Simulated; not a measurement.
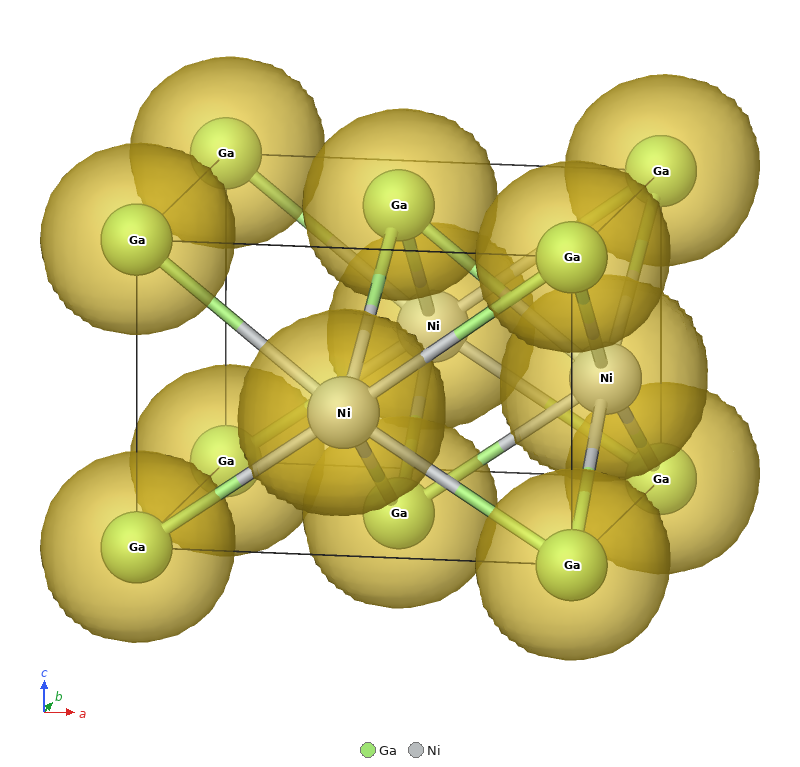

GaNi. Isosurface of the valence charge density (pseudo) at 0.5 e/Å³ (yellow), seen slightly off an axis. Sticks mark near contacts.

Space group Cm; changed on purpose from its base cell (atom 2 (Ni) moved by (-0.100, -0.100) A along [1 1 0] and z); not relaxed (largest force 0.8 eV/Å); computed without spin polarisation.

Level of theory: DFT r2SCAN, scalar-relativistic, plane waves, PAW.

Core electrons are frozen (PAW), and the valence fields are smoothed inside the atomic spheres.

### How is the density connected at this value?

At this value the density breaks into separate islands; it holds about 85 % of the electrons treated as valence (semicore included). It bridges none of the near contacts. It is pinched off along the sampled Ga–Ni (2.36 Å), Ga–Ni (2.45 Å), Ga–Ni (2.53 Å) and Ga–Ni (2.64 Å) contacts. On the grid the lowest density along these lines, outside the cores, is 0.4 e/Å³ (Ga–Ni, 2.36 Å), 0.35 e/Å³ (Ga–Ni, 2.45 Å), 0.3 e/Å³ (Ga–Ni, 2.53 Å) and 0.25 e/Å³ (Ga–Ni, 2.64 Å).

Timing: the r2SCAN single point behind this (2 atoms in its input) took 67 s of wall time on one thread of Intel Xeon 6975P-C (Granite Rapids), with a peak memory of 1 GiB. The host was shared with other jobs. The program was a development build.
